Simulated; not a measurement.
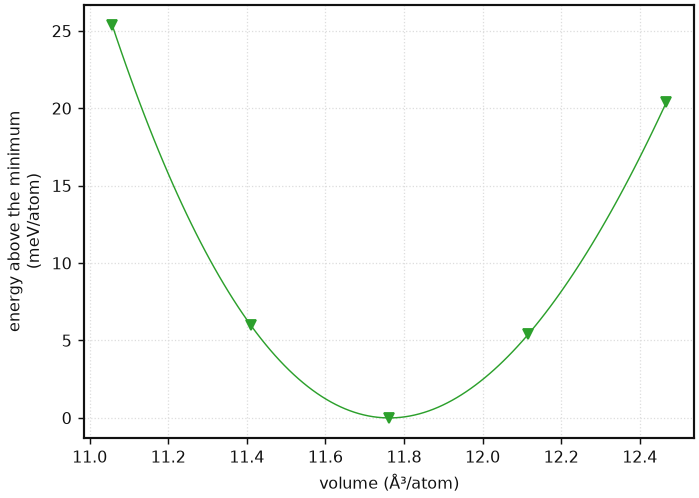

The plot gives the computed energy above the minimum against volume.

Method: third-order Birch-Murnaghan fit to density functional energies at scaled volumes of the given relaxed cell, shape and atoms relaxed at each volume (as far as symmetry leaves them free); energies count from the fitted minimum; plane waves with PAW datasets, Γ-centred k mesh. Level: PBE, no spin polarisation.

### For which of these solids was it computed?
A. Sn, Fd-3m (No. 227)
B. GaN, F-43m (No. 216)
C. Ir, Fm-3m (No. 225)

B, GaN: energy above the minimum from 0.0 meV/atom to 25.4 meV/atom, V0 11.76 Å³/atom, B0 172 GPa. The others give: Sn, energy above the minimum from 0.0 meV/atom to 16.8 meV/atom, V0 36.85 Å³/atom, B0 35.6 GPa; Ir, energy above the minimum from 0.0 meV/atom to 63.8 meV/atom, V0 14.49 Å³/atom, B0 348 GPa.

Time and hardware: 15 of the runs behind this needed 1.4 to 14 s of wall time each (median 2.9 s), on one thread of Arm Neoverse V1 or Arm Neoverse V2. The hosts were shared with other jobs. The program was a development build.
